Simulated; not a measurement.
System: rocksalt BaO, space group Fm-3m, 2 atoms in the primitive cell, relaxed with r2SCAN; cubic a = 5.544 Å. Starting point: HSE06, built-in PAW set, no spin polarisation, no spin-orbit coupling, 6×6×6 k mesh, 420 eV cutoff, fixed occupations. Many-body step: G0W0 with empty bands 315, screening cutoff 220 eV and frequency treatment contour deformation.

In HSE06 the smallest gap over these k points is 3.32 eV, with direct gaps of 3.32 eV at X, 4.14 eV at (0.00, 0.33, 0.33) and 5.41 eV at Γ.

What does G0W0 give?

Answer. Over the k points that were corrected, the smallest gap goes from 3.32 eV in HSE06 (direct at X) to 3.92 eV in G0W0 (direct at X), a change of +0.60 eV (+18 %). Counted from the valence top, the lowest empty level moves by +0.60 eV at X, +0.62 eV at (0.00, 0.33, 0.33) and +0.60 eV at Γ; over the 11 points that were corrected the shifts run from +0.60 to +0.76 eV: a spread of 0.16 eV on a mean of 0.68 eV, so one scissor shift describes this level only roughly. Only two empty levels a point were corrected, so a higher one could drop under them. The quasiparticle weight (renormalisation factor) lies between 0.76 and 0.86 for the top filled and first empty levels.

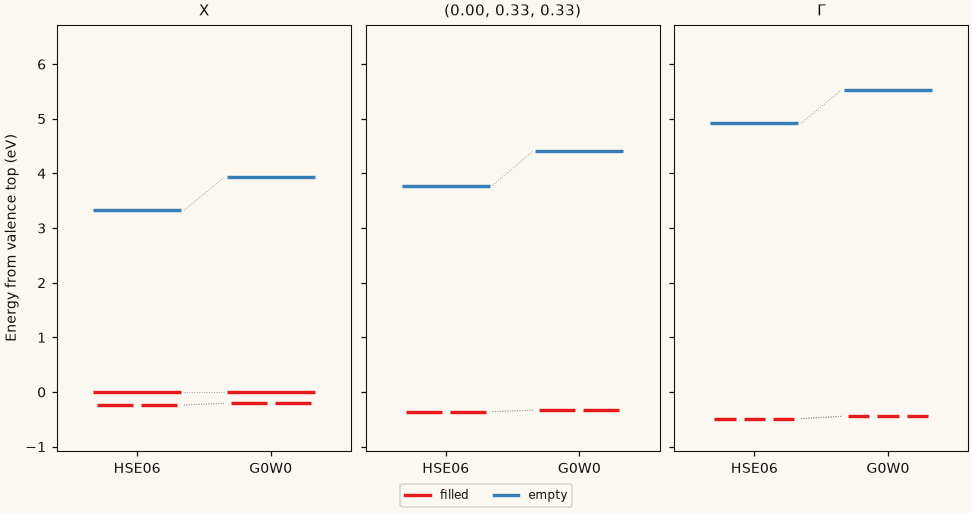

Levels at X, (0.00, 0.33, 0.33) and Γ in HSE06 and in G0W0, each set counted from its own valence top. Degenerate partners of corrected states are drawn at the same energy at named points, and can be missing at the others.

| k point | HSE06 direct gap (eV) | G0W0 direct gap (eV) |
| --- | --- | --- |
| X | 3.32 | 3.92 |
| (0.00, 0.33, 0.33) | 4.14 | 4.73 |
| Γ | 5.41 | 5.97 |

Spin-orbit coupling is left out, which matters for Ba. The k mesh is thin for GW. The PAW data sets were made with another functional. Bands, cutoffs and mesh are finite, so these values aren't at the basis limit.

Cost: the run behind this (2 atoms in its input) took 2.1 min on one NVIDIA H100 GPU, with 2 threads of AMD EPYC 7R13 (Zen 3). The host was shared, and the program was a development build.
